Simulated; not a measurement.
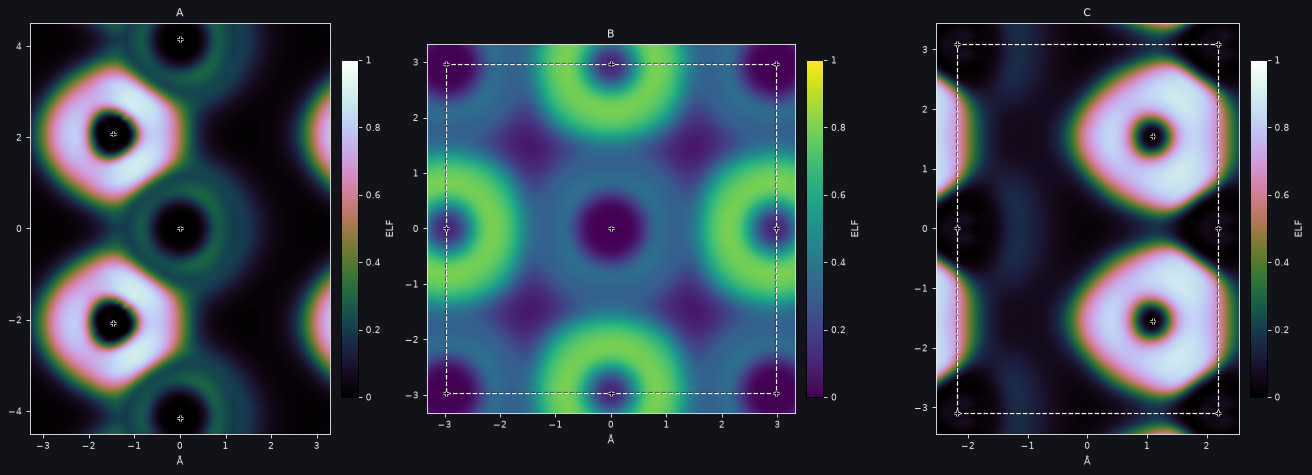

The ELF of 3 systems, each on a plane through atoms (crosses mark nuclei in the plane).

All numbers below come from an electronic-structure code, DFT PBEsol, scalar-relativistic, plane waves, PAW.

System 1: SnSe, the (001) plane of the conventional cell. Space group Fm-3m.

System 2: AlN, the (101) plane of the conventional cell. Space group F-43m; a cell that goes back to a database of computed crystals (as listed there, or changed since), not necessarily the ambient phase.

```yaml
crystal:
  lattice:
    - [4.37736, 0.00000, 0.00000]
    - [0.00000, 0.00000, -4.37736]
    - [0.00000, 4.37736, 0.00000]
  atoms:
    - { symbol: Al, position: [0.50000, 0.50000, 0.00000] }
    - { symbol: Al, position: [0.00000, 0.50000, 0.50000] }
    - { symbol: Al, position: [0.00000, 0.00000, 0.00000] }
    - { symbol: Al, position: [0.50000, 0.00000, 0.50000] }
    - { symbol: N, position: [0.75000, 0.75000, 0.25000] }
    - { symbol: N, position: [0.25000, 0.75000, 0.75000] }
    - { symbol: N, position: [0.25000, 0.25000, 0.25000] }
    - { symbol: N, position: [0.75000, 0.25000, 0.75000] }
```

System 3: InP, the (110) plane of the conventional cell. Space group F-43m.

> Which map belongs to which system?

Panel A is system 3, InP: the plane holds In and P. In–P (2.55 Å): the ELF peaks at about 0.90 in the valence shell of P, 0.8 Å from its nucleus, and is about 0.55 at the midpoint. Panel B is system 1, SnSe: the plane holds Sn and Se. Sn–Se (2.97 Å): the ELF is about 0.40 at the midpoint. Panel C is system 2, AlN: the plane holds Al and N. Al–N (1.90 Å): the ELF peaks at about 0.90 in the valence shell of N, 0.8 Å from its nucleus, and is about 0.85 at the midpoint.

Cost: 3 timed runs behind this (PBEsol cell relaxation; inputs of 2 atoms) took 0.61 to 15 s of wall time each, on 1 to 4 threads of various AMD EPYC, Arm Neoverse and Intel Xeon processors. Launch command of the longest: `dft run input.yaml --threads 1 --pin off --max-ram 1228MiB --backend cpu --events-out ev --progress --plain --runs-dir out`. The hosts were shared, so the times are rough. The program was a development build.
